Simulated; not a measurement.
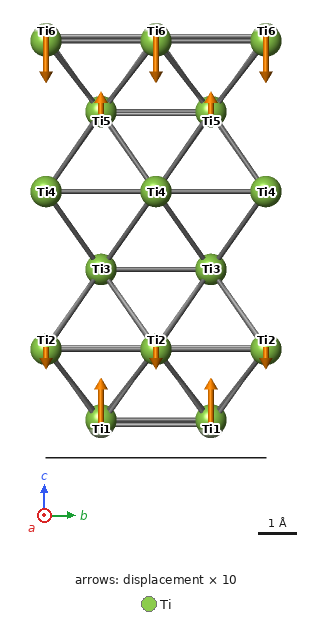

A (1 0 0) slab of Ti as cut from the relaxed bulk, drawn pale, and a changed version of it, drawn solid. The orange arrows show how the atoms are displaced, magnified 10 times. Style: ball-and-stick. Shown: the 2 × 2 repeat of the cell, outlined in the plane, without the vacuum, along the a axis.

These are results of an electronic-structure code, DFT r2SCAN, scalar-relativistic, plane waves, PAW, not measurements. Set-up: plane-wave cutoff 500 eV; occupations gaussian; smearing width 0.1 eV; no spin polarisation. The k-mesh is chosen for each cell (12×12×17, 12×12×1).

What was done to the structure, and with what result?

The atoms of the slab are relaxed at the bulk's in-plane cell. The surface energy (mean of the two faces) falls from 1.92 to 1.79 J/m². The top spacing, between the Ti and Ti planes, goes from 2.06 to 1.87 Å (−9.0 %), the bottom one (Ti to Ti) from 2.06 to 1.87 Å (−9.0 %). The lattice vectors keep their values. The largest moves relative to the structure's centre, 0.13 Å, are those of Ti1 and Ti6. Ti6 goes along the normal (−c). Among the bonded contacts that change: Ti–Ti 2.906 → 2.779 to 2.948 Å.

Wall time of the runs, where recorded: r2SCAN single point (2 runs), 16 to 61 s each; r2SCAN relaxation (6 atoms), 4.7 min. They ran on one thread (processor not recorded). This isn't a like-for-like benchmark. The program was a development build.
